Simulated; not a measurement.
Geometry relaxation of C (part 5 of 5)

C (slab, 11 atoms in the cell); DFT PBEsol, scalar-relativistic, plane waves, PAW, spin-polarised; cutoff 420 eV, 12×12×1 k-mesh, Gaussian smearing of 0.05 eV, collinear spins. The structure derives from an entry of the Crystallography Open Database. The input holds or restrains some coordinates. It belongs to a series of runs on one base structure; here: C put at a bridge C-C site.

Geometry of the input (Å; fractional positions):
```
2.4988  0.0000  0.0000
-1.2494  2.1640  0.0000
0.0000  0.0000  27.8443
C  0.3333  0.6667  0.3053
C  0.6667  0.3333  0.3240
C  0.6667  0.3333  0.3800
C  0.3333  0.6667  0.3988
C  0.3333  0.6667  0.4547
C  0.6667  0.3333  0.4675
C  0.6667  0.3333  0.5764
C  0.3333  0.6667  0.5767
C  0.3333  0.6667  0.7160
C  0.6667  0.3333  0.7160
C  0.1667  -0.1667  0.7642
```

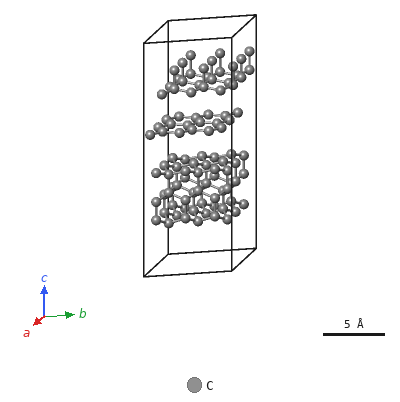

Figure 1. The geometry at step 11 of the log (ball-and-stick view of the 3 × 3 repeat of the cell, with the vacuum cut short, seen slightly off an axis).

Trajectory as extended XYZ, continued:
```
11
Lattice="2.4988 0.0000 0.0000 -1.2494 2.1640 0.0000 0.0000 0.0000 27.8443" Properties=species:S:1:pos:R:3:forces:R:3 step=8 energy=-2703.70825
C     0.0000    1.4427    8.5000   -0.0001   0.0000   3.4041
C     1.2494    0.7213    9.0226   -0.0002   0.0001  -4.2171
C     1.2494    0.7213   10.5804    0.0002  -0.0001   1.0485
C     0.0000    1.4427   11.1030    0.0000   0.0000  -2.2543
C     0.0000    1.4427   12.6608   -0.0007   0.0004   2.0375
C     1.2494    0.7214   13.0518    0.0003  -0.0002  -0.0115
C     1.5198    0.5653   16.4838    0.0029  -0.0017   0.0221
C     0.2702    1.2867   16.4864    0.0059  -0.0034  -0.0288
C    -0.3555    1.6480   19.9215   -0.0084   0.0048  -0.0593
C     0.8935    0.9268   19.7308    0.0010  -0.0006   0.0194
C     0.8912   -0.5145   21.5080   -0.0009   0.0005   0.0394
11
Lattice="2.4988 0.0000 0.0000 -1.2494 2.1640 0.0000 0.0000 0.0000 27.8443" Properties=species:S:1:pos:R:3:forces:R:3 step=9 energy=-2703.70955
C     0.0000    1.4427    8.5000    0.0000   0.0000   3.4045
C     1.2494    0.7213    9.0226   -0.0003   0.0002  -4.2173
C     1.2494    0.7213   10.5804    0.0002  -0.0001   1.0469
C     0.0000    1.4427   11.1030    0.0003  -0.0002  -2.2599
C     0.0000    1.4427   12.6608    0.0007  -0.0004   2.0294
C     1.2494    0.7213   13.0511   -0.0010   0.0006   0.0055
C     1.6442    0.4934   16.5077    0.0041  -0.0024  -0.0386
C     0.3946    1.2148   16.5074    0.0035  -0.0020   0.0292
C    -0.4311    1.6916   19.9099   -0.0109   0.0063  -0.1271
C     0.8180    0.9704   19.7095    0.0043  -0.0025   0.1111
C     0.8153   -0.4707   21.4935   -0.0007   0.0004   0.0162
11
Lattice="2.4988 0.0000 0.0000 -1.2494 2.1640 0.0000 0.0000 0.0000 27.8443" Properties=species:S:1:pos:R:3:forces:R:3 step=10 energy=-2703.71154
C     0.0000    1.4427    8.5000   -0.0001   0.0000   3.4044
C     1.2494    0.7213    9.0226   -0.0003   0.0002  -4.2174
C     1.2494    0.7213   10.5804    0.0002  -0.0001   1.0439
C     0.0000    1.4427   11.1030    0.0006  -0.0004  -2.2728
C     0.0000    1.4427   12.6608    0.0032  -0.0018   2.0084
C     1.2495    0.7213   13.0497   -0.0031   0.0018   0.0424
C     1.8128    0.3960   16.5065   -0.0073   0.0042  -0.0258
C     0.5631    1.1176   16.5077    0.0088  -0.0051   0.0129
C    -0.5373    1.7529   19.8688    0.0042  -0.0024  -0.1368
C     0.7123    1.0315   19.6692   -0.0093   0.0054   0.0851
C     0.7083   -0.4089   21.4501    0.0029  -0.0017   0.0560
11
Lattice="2.4988 0.0000 0.0000 -1.2494 2.1640 0.0000 0.0000 0.0000 27.8443" Properties=species:S:1:pos:R:3:forces:R:3 step=11 energy=-2703.71296
C     0.0000    1.4427    8.5000   -0.0004   0.0002   3.4044
C     1.2494    0.7213    9.0226   -0.0003   0.0001  -4.2173
C     1.2494    0.7213   10.5804    0.0002  -0.0001   1.0468
C     0.0000    1.4427   11.1030    0.0000   0.0000  -2.2636
C     0.0000    1.4427   12.6608    0.0017  -0.0010   2.0232
C     1.2495    0.7213   13.0509   -0.0007   0.0004   0.0111
C     1.8486    0.3754   16.4457   -0.0007   0.0004   0.0015
C     0.5990    1.0968   16.4478    0.0012  -0.0007  -0.0017
C    -0.5650    1.7689   19.8404    0.0082  -0.0047  -0.0468
C     0.6847    1.0474   19.6507   -0.0129   0.0075   0.0179
C     0.6810   -0.3932   21.4282    0.0037  -0.0021   0.0272
11
Lattice="2.4988 0.0000 0.0000 -1.2494 2.1640 0.0000 0.0000 0.0000 27.8443" Properties=species:S:1:pos:R:3:forces:R:3 step=12 energy=-2703.71306
C     0.0000    1.4427    8.5000   -0.0003   0.0002   3.4046
C     1.2494    0.7213    9.0226   -0.0003   0.0002  -4.2178
C     1.2494    0.7213   10.5804    0.0002  -0.0001   1.0483
C     0.0000    1.4427   11.1030    0.0003  -0.0002  -2.2605
C     0.0000    1.4427   12.6608    0.0020  -0.0011   2.0298
C     1.2495    0.7213   13.0514   -0.0012   0.0007  -0.0012
C     1.8813    0.3565   16.4412   -0.0036   0.0021  -0.0016
C     0.6317    1.0780   16.4434    0.0033  -0.0019  -0.0030
C    -0.5900    1.7833   19.8095   -0.0117   0.0068   0.0398
C     0.6593    1.0621   19.6247    0.0083  -0.0048   0.0108
C     0.6573   -0.3795   21.4047    0.0029  -0.0017  -0.0491
11
Lattice="2.4988 0.0000 0.0000 -1.2494 2.1640 0.0000 0.0000 0.0000 27.8443" Properties=species:S:1:pos:R:3:forces:R:3 step=13 energy=-2703.71317
C     0.0000    1.4427    8.5000   -0.0004   0.0002   3.4044
C     1.2494    0.7213    9.0226   -0.0003   0.0002  -4.2176
C     1.2494    0.7213   10.5804    0.0002  -0.0001   1.0485
C     0.0000    1.4427   11.1030   -0.0002   0.0001  -2.2598
C     0.0000    1.4427   12.6608    0.0005  -0.0003   2.0300
C     1.2494    0.7213   13.0514    0.0008  -0.0005  -0.0040
C     1.8834    0.3553   16.4260    0.0008  -0.0004  -0.0088
C     0.6338    1.0768   16.4274   -0.0010   0.0006   0.0088
C    -0.5938    1.7855   19.8104   -0.0071   0.0041   0.0097
C     0.6555    1.0642   19.6258    0.0051  -0.0030  -0.0155
C     0.6544   -0.3778   21.4021    0.0016  -0.0009   0.0043
```

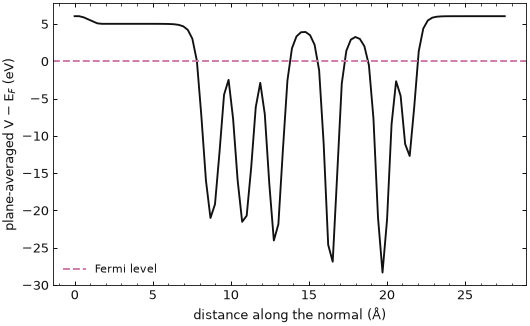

Figure 2. Plane average of the electrostatic potential energy of an electron across the cell, from the Fermi level. The vacuum level lies 6.04 eV above the Fermi level on the upper side and 5.02 eV on the lower.

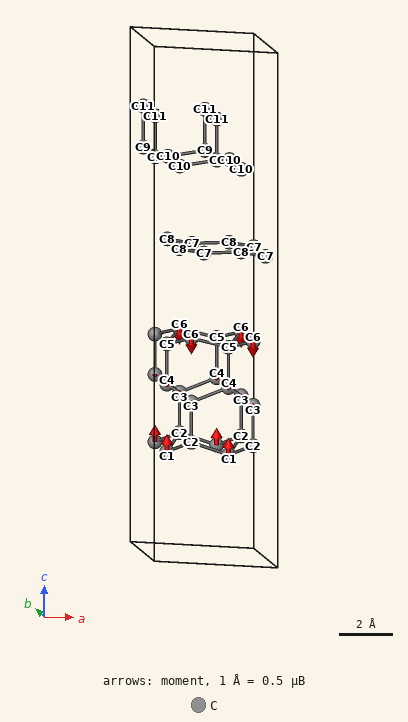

Figure 3. Magnetic moments of the sites as red arrows (ball-and-stick view of the 2 × 2 repeat of the cell, with the vacuum cut short, seen slightly off an axis; atoms are numbered from 1 in the order of the input); small moments hardly show. The run is collinear, so the axis drawn is arbitrary. Site moments: C1 (0.34 μB); C6 (−0.32 μB); C4 (−0.06 μB). They are counted near the atoms and needn't add up to the moment of the cell.

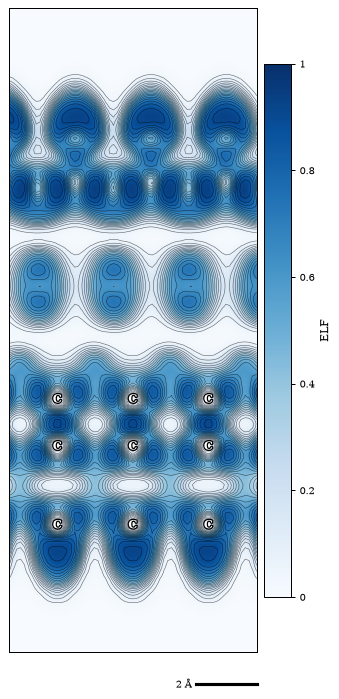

Figure 4. ELF on the (100) plane of the calculation cell, a cut from vacuum to vacuum. Atoms in the plane: C. The plotted fields are those of the smooth pseudo-waves, so they aren't physical inside the PAW spheres.

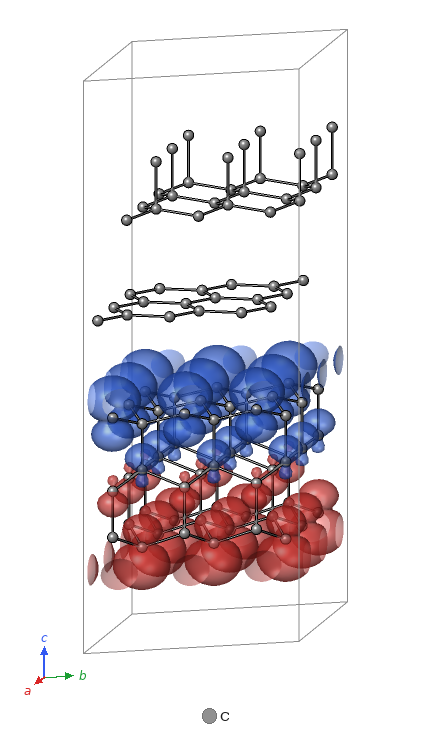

Figure 5. Isosurfaces of the magnetisation density (up minus down) at +0.04 (red) and −0.04 e/Å³ (blue), seen slightly off an axis. Sticks mark near contacts. The cell of the calculation (11 atoms) carries 0.0 μB net.

Key numbers:

| quantity | value |
| --- | --- |
| outcome | converged under the restraints of the input |
| electrons treated | 44 |
| free energy | −2703.7132 eV |
| work function, top face | 6.04 eV |
| work function, bottom face | 5.02 eV |
| Fermi energy | 2.757 eV |
| gap on the k-point mesh | none (metallic) |
| net moment of the cell | 0.01 μB |
| integrated absolute moment | 1.75 μB |
| final volume | 150.57 Å³ |
| work function (upper face) | 6.04 eV |
| largest force (length of the vector) at the end, held atoms and coordinates included | 4.218 eV/Å |
| hardware | 2 threads of AMD EPYC (Zen 3), 192 GiB of memory available, shared host |
| wall time | 9.2 min (CPU time 18 min) |
| peak memory | 0.64 GiB |

Notes:

The electronic state found may not be the lowest one. Notes on the run: the exchange-correlation potential is rough where the density is thin.
